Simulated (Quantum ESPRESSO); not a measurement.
**Relaxation of cell and atoms of NiO2 (part 3 of 3)**

The same run, continued: NiO2 (3 atoms in the cell); Kohn-Sham DFT of a periodic cell, LDA, SSSP 1.3 efficiency PBE, spin-polarised (Quantum ESPRESSO 7.5); cutoff 857.16 eV, 6×6×3 k-mesh, fermi-dirac of 0.05 eV, collinear spins. The structure derives from an entry of the Crystallography Open Database.

Geometry of the input (Å; fractional positions):
```
2.4377  -1.4070  0.0000
2.4377  1.4070  0.0000
-1.6073  0.0000  4.5253
Ni 0.0000  0.0000  0.0000
O  0.2620  0.2620  0.7690
O  0.7380  0.7380  0.2310
```

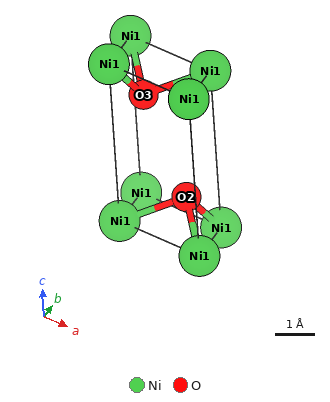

*The structure as given in the input (ball-and-stick view of the reduced cell, seen slightly off an axis; atoms are numbered from 1 in the order of the input). An atom can appear more than once, as a periodic image.*

The program's output, continued
```
   -92.8129 -53.3032 -53.3016 -53.0353  -9.1839  -5.3930   4.0659   5.1620
     5.1647   9.0547   9.0569  10.3324  10.3349  11.1373  11.5387  13.8756
    13.8758  20.6767  22.4875  31.0619  31.0721  31.3076  35.5047  35.5132
    37.1539

          k = 0.0004 0.0000 0.3732 (  1371 PWs)   bands (ev):

   -92.8129 -53.3032 -53.3016 -53.0356  -8.7099  -6.2719   5.2463   5.2487
     5.6540   9.0638   9.0660   9.2932  10.0539  10.0576  11.4981  14.0201
    14.0209  22.1136  23.0398  30.7669  32.0227  32.0309  34.3857  35.9659
    35.9795

          k = 0.1502 0.2601 0.0621 (  1382 PWs)   bands (ev):

   -92.8110 -53.3216 -53.3075 -53.0325  -8.7269  -5.5444   4.5449   5.2876
     5.3971   7.9151   8.4418  10.0132  10.7221  11.0057  11.3928  13.2571
    13.6391  21.9741  23.9411  28.5408  31.3312  32.0360  32.3493  35.5051
    38.1273

          k = 0.1506 0.2601 0.4352 (  1390 PWs)   bands (ev):

   -92.8110 -53.3216 -53.3075 -53.0328  -8.1830  -6.3964   4.6139   5.5368
     6.6018   7.8142   8.2883   9.4984   9.8985  10.4741  11.7081  13.1378
    13.8984  23.3939  24.2841  29.6946  30.5365  31.9509  32.9142  34.8480
    36.2709

          k = 0.1498 0.2601-0.3111 (  1376 PWs)   bands (ev):

   -92.8110 -53.3216 -53.3075 -53.0327  -8.4086  -6.0690   4.6754   5.4497
     6.0364   7.5884   8.4676   9.9457  10.2418  10.4839  11.5119  13.4495
    13.7882  22.7053  24.1132  29.2702  30.8203  31.1858  32.8119  36.2366
    37.7427

          k = 0.3004 0.5203 0.1241 (  1375 PWs)   bands (ev):

   -92.8072 -53.3607 -53.3169 -53.0268  -7.6114  -5.9073   4.9361   5.7693
     5.8917   6.4142   8.1302   9.0693  10.3696  10.3829  10.9058  12.9509
    13.5231  24.1252  26.1203  27.1084  29.6874  30.8816  33.3822  33.9878
    36.4387

          k = 0.3007 0.5203 0.4973 (  1367 PWs)   bands (ev):

   -92.8072 -53.3607 -53.3169 -53.0270  -7.1537  -6.4026   4.0576   5.5357
     5.9953   7.8184   7.8735   9.4209  10.1930  10.2705  10.9363  12.7180
    13.8580  24.5817  25.6244  27.6156  29.0874  30.8728  33.4164  33.4733
    37.2146

          k = 0.3000 0.5203-0.2490 (  1374 PWs)   bands (ev):

   -92.8072 -53.3607 -53.3169 -53.0269  -7.4713  -6.0438   4.5180   5.3507
     5.8790   7.1177   8.0214   9.9101  10.0307  10.1563  10.5653  13.5654
    13.8236  23.6728  24.8745  28.2879  28.6869  30.4307  33.2134  36.3052
    38.4706

          k =-0.4506-0.7804-0.1862 (  1362 PWs)   bands (ev):

   -92.8052 -53.3802 -53.3216 -53.0239  -6.6618  -6.3839   4.3803   5.8308
     6.2570   6.4154   8.6159   8.8449   9.5593   9.7749  10.5798  13.0194
    13.5994  24.6732  26.2840  27.8837  29.5019  29.9815  32.5483  33.6303
    37.3767

          k =-0.4502-0.7804 0.1870 (  1369 PWs)   bands (ev):

   -92.8052 -53.3801 -53.3216 -53.0240  -6.6238  -6.3455   3.5650   5.5429
     6.0480   7.7408   8.1640   9.2519   9.5661   9.8468  10.3862  13.5023
    13.9606  24.0341  24.7391  28.2062  28.7912  30.5163  32.8821  35.4378
    37.4893

          k = 0.3004-0.0000 0.1241 (  1379 PWs)   bands (ev):

   -92.8110 -53.3228 -53.3063 -53.0325  -8.6823  -5.6233   4.5999   5.3895
     5.3902   7.7265   8.5071  10.1073  10.6523  10.8981  11.3200  13.4458
    13.6500  22.0115  23.9305  28.5528  31.2437  31.9676  32.2695  35.5783
    40.4158

          k = 0.3007 0.0000 0.4973 (  1379 PWs)   bands (ev):

   -92.8110 -53.3228 -53.3063 -53.0328  -8.0949  -6.5148   4.6897   5.5275
     6.6481   7.7608   8.3581   9.4939   9.7832  10.4061  11.6191  13.3399
    13.9056  23.6653  24.0448  29.6352  30.3942  31.8561  33.2230  34.7987
    37.1543

          k = 0.3000 0.0000-0.2490 (  1389 PWs)   bands (ev):

   -92.8110 -53.3228 -53.3063 -53.0326  -8.5241  -5.8903   4.5394   5.4718
     5.8474   7.9201   8.3396   9.7180  10.5466  10.6271  11.6854  13.0432
    13.7696  22.5497  24.2084  29.2495  30.8227  32.0154  32.3082  35.8221
    36.6659

          k = 0.4506 0.2601 0.1862 (  1376 PWs)   bands (ev):

   -92.8081 -53.3480 -53.3174 -53.0283  -7.8632  -5.8808   4.8192   5.4944
     6.2133   6.8203   7.4968   9.7125  10.1688  10.7488  11.2052  13.0755
    13.4160  23.8105  25.7966  27.4721  29.7091  30.3521  33.6610  34.0408
    38.5552

          k = 0.4509 0.2601 0.5594 (  1383 PWs)   bands (ev):

   -92.8081 -53.3480 -53.3175 -53.0284  -7.3853  -6.4529   4.3413   5.6589
     6.1334   7.2326   7.8600   9.7156  10.1763  10.6300  11.1157  12.7870
    13.6766  25.1109  25.1592  28.1573  28.6123  30.7848  32.8307  34.9716
    37.8074

          k = 0.4502 0.2601-0.1870 (  1378 PWs)   bands (ev):

   -92.8081 -53.3480 -53.3174 -53.0283  -7.8632  -5.8808   4.8208   5.4950
     6.2121   6.8191   7.4964   9.7118  10.1698  10.7494  11.2047  13.0763
    13.4154  23.8091  25.7935  27.4770  29.7106  30.3535  33.6533  34.0430
    38.5558

          k =-0.3004-1.0405-0.1241 (  1366 PWs)   bands (ev):

   -92.8052 -53.3704 -53.3314 -53.0240  -6.8097  -6.2102   4.8100   5.0722
     6.0809   7.2420   7.6902   8.6403   9.7659  10.1744  11.0102  13.0283
    13.2576  25.4129  26.7794  27.8758  28.7235  29.4387  31.8915  34.7788
    37.4042

          k =-0.3000-1.0405 0.2490 (  1372 PWs)   bands (ev):

   -92.8052 -53.3703 -53.3314 -53.0241  -6.6101  -6.3588   3.9913   5.1250
     6.2152   6.8918   8.1850   9.5119   9.7340  10.0387  10.8086  13.1210
    13.6444  25.1664  25.6376  27.5432  28.2926  30.0885  32.1415  36.6706
    38.1522

          k =-0.3007-1.0405-0.4973 (  1366 PWs)   bands (ev):

   -92.8052 -53.3703 -53.3314 -53.0240  -6.8871  -6.1138   4.4191   5.3902
     6.3866   6.8103   7.7392   8.6715   9.7465  10.3015  10.8189  13.0360
    13.6918  24.9343  25.8332  28.0972  28.5983  30.1290  32.1204  35.2372
    37.9417

          k =-0.1502-0.7804-0.0621 (  1366 PWs)   bands (ev):

   -92.8052 -53.3700 -53.3318 -53.0239  -6.9032  -6.1205   4.8142   5.3227
     6.2097   7.1014   7.5921   8.3170   9.7613  10.2592  10.9892  12.8671
    13.5376  25.2215  26.3880  27.8945  29.0194  29.9255  31.9085  34.5147
    37.4857

          k =-0.1498-0.7804 0.3111 (  1368 PWs)   bands (ev):

   -92.8052 -53.3699 -53.3318 -53.0240  -6.7694  -6.2035   4.0589   5.2874
     6.2410   6.8791   7.9449   9.2342   9.7379  10.2597  10.6980  13.3911
    13.5288  24.8981  25.4515  27.9298  28.9548  29.2739  32.3353  36.5579
    38.0525

          k =-0.1506-0.7804-0.4352 (  1370 PWs)   bands (ev):

   -92.8052 -53.3699 -53.3318 -53.0240  -6.6399  -6.3518   4.2862   5.0691
     6.1198   7.0505   8.0984   9.2066   9.7671  10.0411  10.9314  12.9395
    13.5082  25.3699  26.5487  27.3606  28.0794  30.2837  31.8884  35.4918
    37.8471

          k = 0.0000-0.5203-0.0000 (  1375 PWs)   bands (ev):

   -92.8081 -53.3468 -53.3186 -53.0282  -7.9693  -5.7420   5.4348   5.4416
     5.4753   6.9424   7.4903   9.8146   9.9860  10.7718  11.2699  12.9796
    13.5157  23.6185  25.9012  26.8955  30.1049  30.8591  33.6239  33.6532
    39.3623

          k = 0.0004-0.5203 0.3732 (  1376 PWs)   bands (ev):

   -92.8081 -53.3469 -53.3187 -53.0284  -7.5888  -6.2173   4.4541   5.6066
     6.2426   7.1915   7.5557   9.6934  10.2308  10.6929  11.1392  12.9152
    13.5516  24.3721  25.6288  28.2830  28.9846  29.9321  33.5140  34.6673
    37.8089

          k = 0.6008-0.0000 0.2483 (  1372 PWs)   bands (ev):

   -92.8072 -53.3618 -53.3156 -53.0269  -7.4722  -6.0442   4.5165   5.3499
     5.8816   7.1183   8.0245   9.9091  10.0293  10.1574  10.5639  13.5651
    13.8231  23.6757  24.8783  28.2826  28.6856  30.4289  33.2234  36.3111
    38.4659

          k = 0.6011-0.0000 0.6214 (  1368 PWs)   bands (ev):

   -92.8072 -53.3618 -53.3156 -53.0270  -7.1546  -6.4031   4.0575   5.5343
     5.9979   7.8215   7.8730   9.4194  10.1940  10.2713  10.9347  12.7165
    13.8578  24.5820  25.6294  27.6118  29.0883  30.8729  33.4105  33.4821
    37.2227

          k = 0.6004-0.0000-0.1249 (  1377 PWs)   bands (ev):

   -92.8072 -53.3618 -53.3156 -53.0268  -7.6121  -5.9080   4.9370   5.7722
     5.8903   6.4139   8.1327   9.0665  10.3707  10.3830  10.9035  12.9509
    13.5232  24.1252  26.1249  27.1042  29.6912  30.8824  33.3897  33.9778
    36.4472

          k =-0.1502-1.3007-0.0621 (  1367 PWs)   bands (ev):

   -92.8053 -53.3712 -53.3305 -53.0240  -6.7710  -6.2032   4.0587   5.2870
     6.2433   6.8805   7.9454   9.2341   9.7356  10.2598  10.6976  13.3918
    13.5274  24.9030  25.4555  27.9277  28.9515  29.2721  32.3414  36.5660
    38.0471

          k =-0.1498-1.3007 0.3111 (  1370 PWs)   bands (ev):

   -92.8053 -53.3712 -53.3305 -53.0240  -6.6409  -6.3524   4.2863   5.0694
     6.1220   7.0525   8.0979   9.2065   9.7647  10.0407  10.9316  12.9382
    13.5083  25.3708  26.5551  27.3594  28.0812  30.2819  31.8885  35.4938
    37.8508

          k =-0.1506-1.3007-0.4352 (  1366 PWs)   bands (ev):

   -92.8053 -53.3712 -53.3305 -53.0239  -6.9044  -6.1209   4.8149   5.3234
     6.2094   7.1037   7.5939   8.3156   9.7588  10.2590  10.9897  12.8677
    13.5356  25.2237  26.3903  27.8939  29.0184  29.9324  31.9012  34.5208
    37.4900

          k = 0.0000-1.0405 0.0000 (  1374 PWs)   bands (ev):

   -92.8043 -53.3577 -53.3562 -53.0226  -6.3512  -6.3511   4.6577   5.2956
     5.5144   7.0697   7.7776   8.6360   9.4454  10.6376  10.7478  12.8824
    13.3749  26.2350  27.1273  27.3884  28.2388  29.0611  31.6167  36.0608
    39.0603

          k = 0.0004-1.0405 0.3732 (  1374 PWs)   bands (ev):

   -92.8043 -53.3577 -53.3562 -53.0226  -6.3527  -6.3496   4.6581   5.2959
     5.5132   7.0688   7.7781   8.6380   9.4448  10.6376  10.7485  12.8829
    13.3729  26.2344  27.1265  27.3823  28.2455  29.0652  31.6104  36.0670
    39.0623

          k =-0.9011-0.0000-0.3724 (  1366 PWs)   bands (ev):

   -92.8053 -53.3813 -53.3203 -53.0241  -6.6124  -6.3329   3.3604   5.4343
     6.1413   7.9558   8.0074   9.4276   9.5671   9.9692  10.2008  13.6929
    14.0750  23.9637  24.1630  28.3012  29.1456  29.8178  32.6588  37.5025
    37.5357

          k =-0.9008-0.0000 0.0008 (  1366 PWs)   bands (ev):

   -92.8053 -53.3813 -53.3203 -53.0240  -6.6493  -6.3732   4.0587   5.8333
     5.8998   7.1024   8.4709   8.9595   9.5621   9.7897  10.5358  13.1639
    13.7231  24.4319  25.7576  27.9574  28.9194  30.8255  33.1229  33.3821
    37.4207

     the Fermi energy is    12.2049 ev

!    total energy              =    -424.16909438 Ry
     estimated scf accuracy    <          1.3E-12 Ry
     smearing contrib. (-TS)   =      -0.00000044 Ry
     internal energy E=F+TS    =    -424.16909394 Ry

     The total energy is F=E-TS. E is the sum of the following terms:
     one-electron contribution =    -267.11724322 Ry
     hartree contribution      =     150.72209717 Ry
     xc contribution           =     -49.50679723 Ry
     ewald contribution        =    -240.76928426 Ry
     one-center paw contrib.   =     -17.49786639 Ry

     total magnetization       =     0.00 Bohr mag/cell
     absolute magnetization    =     0.00 Bohr mag/cell

     convergence has been achieved in  15 iterations

     Forces acting on atoms (cartesian axes, Ry/au):

     atom    1 type  1   force =     0.00000000    0.00000000    0.00000000
     atom    2 type  2   force =     0.00001830   -0.00000000   -0.00012475
     atom    3 type  2   force =    -0.00001830    0.00000000    0.00012475

     Total force =     0.000178     Total SCF correction =     0.000003

     Computing stress (Cartesian axis) and pressure

          total   stress  (Ry/bohr**3)                   (kbar)     P=      199.17
   0.00135836  -0.00000000  -0.00000038          199.82       -0.00       -0.06
  -0.00000000   0.00135943  -0.00000000           -0.00      199.98       -0.00
  -0.00000038  -0.00000000   0.00134394           -0.06       -0.00      197.70

=------------------------------------------------------------------------------=
   JOB DONE.
=------------------------------------------------------------------------------=
```

Key numbers

| quantity | value |
| --- | --- |
| outcome | converged |
| space group (tolerance 0.01 Å) | C2/m (12) → R-3m (166) |
| electrons treated | 30 |
| free energy | −5771.1145 eV |
| Fermi energy | 12.205 eV |
| gap on the k-point mesh | 1.01 eV |
| net moment of the cell | 0.00 μB |
| integrated absolute moment | 0.00 μB |
| pressure | 19.92 GPa |
| final volume | 24.10 Å³ |
| largest force (length of the vector) at the end | 0.003 eV/Å |
| final cell | a = 2.713 Å, b = 2.713 Å, c = 4.093 Å, α = 109.36°, β = 109.36°, γ = 59.98° |
| hardware | 2 threads of Intel Xeon @ 2.50GHz (Skylake/Cascade Lake), 189 GiB of memory available, shared host |
| wall time | 18 min (CPU time 36 min) |
| peak memory | 0.36 GiB |

Notes

Further notes kept with the run: potentials made for another functional. Points of doubt noted for this run: coarse mesh; potentials made for another functional. Semilocal DFT without U tends to delocalise the d electrons of such compounds and to underestimate the gap. The cell is under a pressure of 19.9 GPa at this level, so it is not at its volume of zero pressure.
